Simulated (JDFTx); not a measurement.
**A series of single points on CsBr**

System: CsBr (2 atoms in the cell).
Method: Kohn-Sham DFT of a periodic cell, r2SCAN, SG15-PBE-1.2, no spin polarisation (JDFTx 1.7.0 (patched build)).

The 7 runs differ only in the geometry, by an even scaling of the cell at fixed fractional positions. The structure derives from a Materials Project entry.

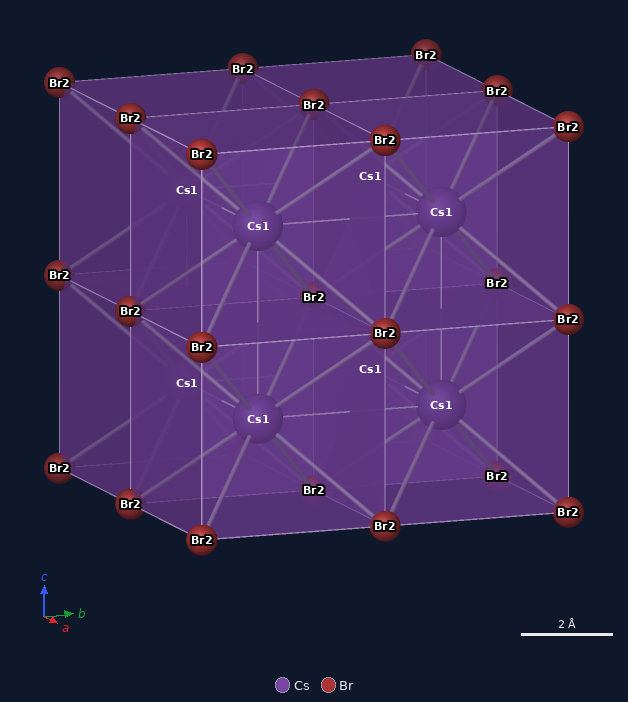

Figure 1. The structure of run 4 (polyhedral view of the cell of the calculation, seen slightly off an axis; polyhedra are completed across the faces of the cell; atoms are numbered from 1 in the order of the input). An atom can appear more than once, as a periodic image.

## Input of run 4
```
lattice Cubic 8.1742413144
coords-type Lattice
ion Cs     0.0000000000     0.0000000000     0.0000000000 1
ion Br     0.5000000000     0.5000000000     0.5000000000 1

ion-species pseudo/Cs.upf
ion-species pseudo/Br.upf
elec-cutoff 40 320
elec-ex-corr mgga-x-r2scan mgga-c-r2scan
kpoint-folding 5 5 5
elec-smearing Fermi 0.0018374661
elec-n-bands 14
electronic-SCF nIterations 100 energyDiffThreshold 1e-09
electronic-minimize nIterations 30 energyDiffThreshold 1e-7
forces-output-coords Cartesian

dump-name run.$VAR
dump End Ecomponents EigStats BandEigs Kpoints Forces Stress ElecDensity KEdensity
```

Command:
```bash
jdftx -c 1 -i CsBr.in -o CsBr.out
```

Run 6 has the same physical settings and fractional positions; its lattice vectors (Å) are:
```
   4.382545    0.000000    0.000000
   0.000000    4.382545    0.000000
   0.000000    0.000000    4.382545
```

## Results, with one run withheld

| run | volume per atom (Å³) | free energy per atom, from the lowest run given (meV) | pressure (GPa) | gap on the mesh (eV) |
| --- | --- | --- | --- | --- |
| 1 | 38.040 | 8.27 | 1.14 | 5.30 |
| 2 | 38.850 | 3.58 | 0.72 | 5.21 |
| 3 | 39.659 | 0.91 | 0.34 | 5.12 |
| 4 | 40.468 | 0.00 | 0.01 | 5.04 |
| 5 | 41.278 | 0.66 | −0.28 | 4.97 |
| 6 | 42.087 | ? | ? | ? |
| 7 | 42.896 | 5.97 | −0.76 | 4.83 |

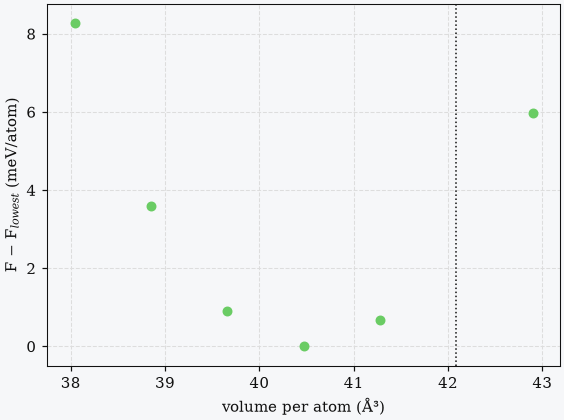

Figure 2. Free energy per atom of the runs given; the dotted line marks run 6.

Fit the runs given and predict run 6.

A cubic polynomial in V^(−2/3) (the Birch–Murnaghan form), fitted to the 6 runs given, misses them by under 0.01 meV per atom. With x = V^(−2/3) − 0.08529 Å⁻², it reads F = 0.16195 + 634.72 x + 6.1577e+05 x² + 4.2182e+06 x³ (meV per atom). At run 6 it gives 2.70 meV per atom, and the run itself gives 2.71. The slope of the fit gives a pressure −dF/dV of −0.53 GPa there, and the run prints −0.53 GPa. The fit has its minimum at 40.516 Å³ per atom, where V d²F/dV² gives 15.4 GPa: the bulk modulus at this level, since symmetry fixes the shape and the positions. The gap on the mesh goes, without turning, from 5.30 eV in run 1 to 4.83 eV in run 7; run 6 has 4.89 eV. These are gaps of this functional on this mesh, which can miss the band edges; they aren't the measured gap.

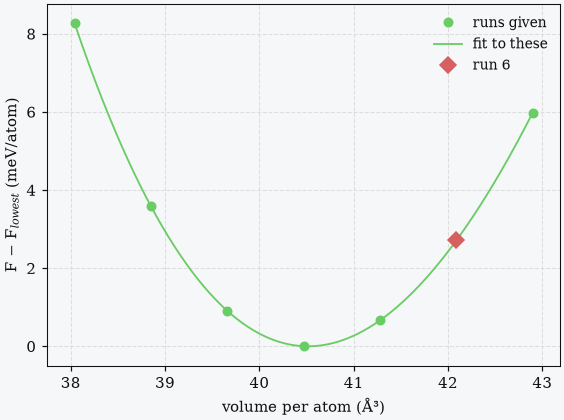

Figure 3. The fit and the withheld run.

## Some lines of the output (run 6)
```
[...]
unit cell volume = 568.036
     Etot =      -33.8461763266451996
        F =      -33.8461763266451996
	HOMO-LUMO gap: +0.179886
	Optical gap  : +0.179886 at state 0 ( [ +0.000000 +0.000000 +0.000000 ] spin 0 )
```

Notes: Points of doubt noted for this run: metagga forces on grid.

Timing: 7 timed runs behind this (r2SCAN equation of state; inputs of 2 atoms) needed 96 s to 2.5 min of wall time each (median 1.8 min), on one thread of Intel Xeon Platinum 8488C (Sapphire Rapids). The hosts were shared with other jobs.
